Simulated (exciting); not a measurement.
# Ge: 7 runs along one coordinate

System: Ge (2 atoms in the cell).
Method: Kohn-Sham DFT of a periodic cell, PBEsol, all-electron LAPW+lo, shipped species files, no spin polarisation (exciting sodium).

The 7 runs differ only in the geometry, by an even scaling of the cell at fixed fractional positions. The structure derives from an entry of the Crystallography Open Database.

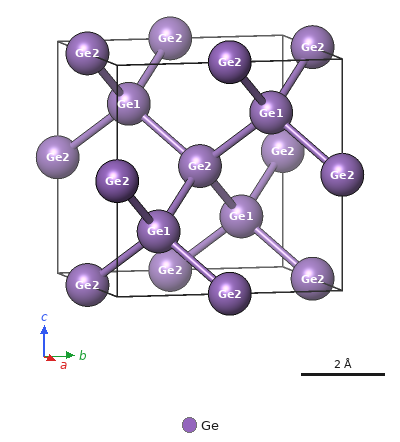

Figure 1. The structure of run 4 (ball-and-stick view of the cell 4 times as large as that of the calculation, set on its symmetry axes, seen slightly off an axis; atoms are numbered from 1 in the order of the input).

### Input of run 4
```
<input>
  <title>Ge</title>
  <structure speciespath="./" tshift="false">
    <crystal scale="1">
      <basevect>0.000000000000 5.345865131215 5.345865131215</basevect>
      <basevect>5.345865131215 0.000000000000 5.345865131215</basevect>
      <basevect>5.345865131215 5.345865131215 0.000000000000</basevect>
    </crystal>
    <species speciesfile="Ge.xml" rmt="2">
      <atom coord="0.750000000000 0.750000000000 0.750000000000"/>
      <atom coord="0.500000000000 0.500000000000 0.500000000000"/>
    </species>
  </structure>
  <groundstate do="fromscratch" ngridk="8 8 8" rgkmax="9" gmaxvr="14" lmaxapw="10" lmaxmat="10" lmaxvr="8" xctype="GGA_PBE_SOL" stype="Fermi Dirac" swidth="0.00183747" nempty="10" ValenceRelativity="iora*" epsengy="1e-05" epspot="1e-05" maxscl="60" tforce="true" outputlevel="normal"/>
</input>
```

Command:
```bash
OMP_NUM_THREADS=1 exciting_smp
```

Lattice vectors (Å) and fractional positions of run 4:
```
   0.000000    2.828910    2.828910
   2.828910    0.000000    2.828910
   2.828910    2.828910    0.000000
Ge  0.750000  0.750000  0.750000
Ge  0.500000  0.500000  0.500000
```

Run 2 has the same physical settings and fractional positions; its lattice vectors (Å) are:
```
   0.000000    2.790677    2.790677
   2.790677    0.000000    2.790677
   2.790677    2.790677    0.000000
```

### Results, with one run withheld

| run | volume per atom (Å³) | free energy per atom, from the lowest run given (meV) | gap on the mesh (eV) |
| --- | --- | --- | --- |
| 1 | 21.281 | 25.20 | 0.31 |
| 2 | 21.733 | ? | ? |
| 3 | 22.186 | 3.79 | 0.17 |
| 4 | 22.639 | 0.05 | 0.00 |
| 5 | 23.092 | 0.00 | 0.00 |
| 6 | 23.545 | 3.60 | 0.00 |
| 7 | 23.997 | 10.23 | 0.00 |

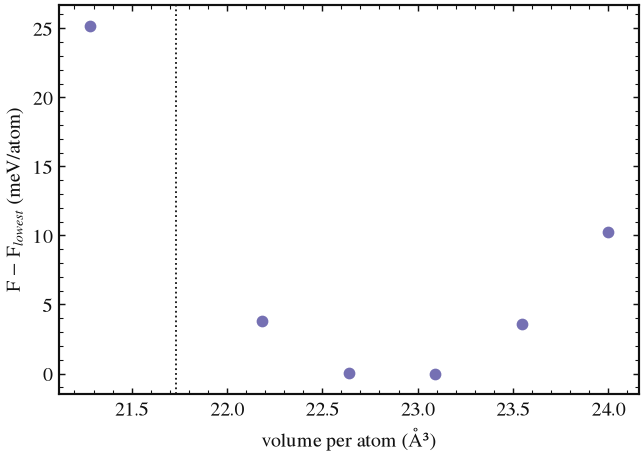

Figure 2. Free energy per atom of the runs given; the dotted line marks run 2.

Estimate the energy of run 2 from the others.

A cubic polynomial in V^(−2/3) (the Birch–Murnaghan form), fitted to the 6 runs given, misses them by at most 0.07 meV per atom. With x = V^(−2/3) − 0.12451 Å⁻², it reads F = −0.36796 + 470.68 x + 6.8884e+05 x² + 2.3234e+06 x³ (meV per atom). At run 2 it gives 12.06 meV per atom, and the run itself gives 12.01. The fit has its minimum at 22.855 Å³ per atom, where V d²F/dV² gives 65.9 GPa: the bulk modulus at this level, since symmetry fixes the shape and the positions. The gap on the mesh lies between 0.00 eV (run 4) and 0.31 eV (run 1); run 2 has 0.25 eV. These are gaps of this functional on this mesh, which can miss the band edges; they aren't the measured gap.

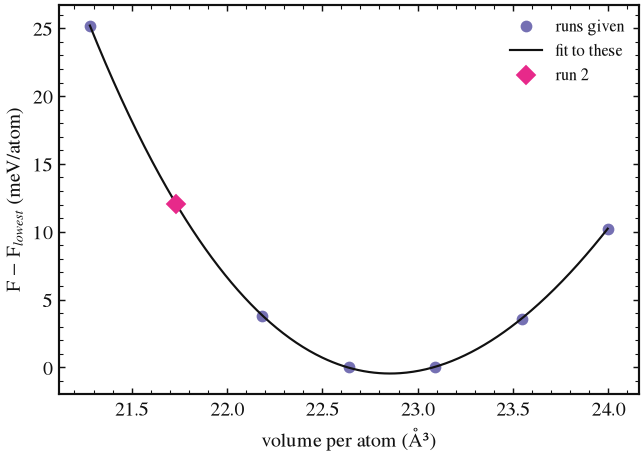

Figure 3. The fit and the withheld run.

### Some lines of the output (run 2)
```
[...]
 Absolute change in total energy   (target) :  0.174684E-02  ( 0.100000E-04)
 Total energy                               :     -4195.14342422
 Fermi energy                               :         0.22468014
 DOS at Fermi energy (states/Ha/cell)       :         1.17878637
 Absolute change in total energy   (target) :  0.259964E-04  ( 0.100000E-04)
 Total energy                               :     -4195.14342681
 Fermi energy                               :         0.22468013
 DOS at Fermi energy (states/Ha/cell)       :         1.17878646
 Absolute change in total energy   (target) :  0.258976E-05  ( 0.100000E-04)
 Total energy                               :     -4195.14342329
 DOS at Fermi energy (states/Ha/cell)       :         1.17878675
 Absolute change in total energy   (target) :  0.351937E-05  ( 0.100000E-04)
 Total energy                               :     -4195.14342167
 DOS at Fermi energy (states/Ha/cell)       :         1.17878683
```

Wall time of the runs with 2 atoms in the input: PBEsol single point, 2.8 min; PBEsol equation of state (6 runs), 2.5 to 3.3 min each. They ran on one thread of Arm Neoverse V2. The times give a sense of scale, and aren't a controlled comparison. The hosts were shared with other jobs.
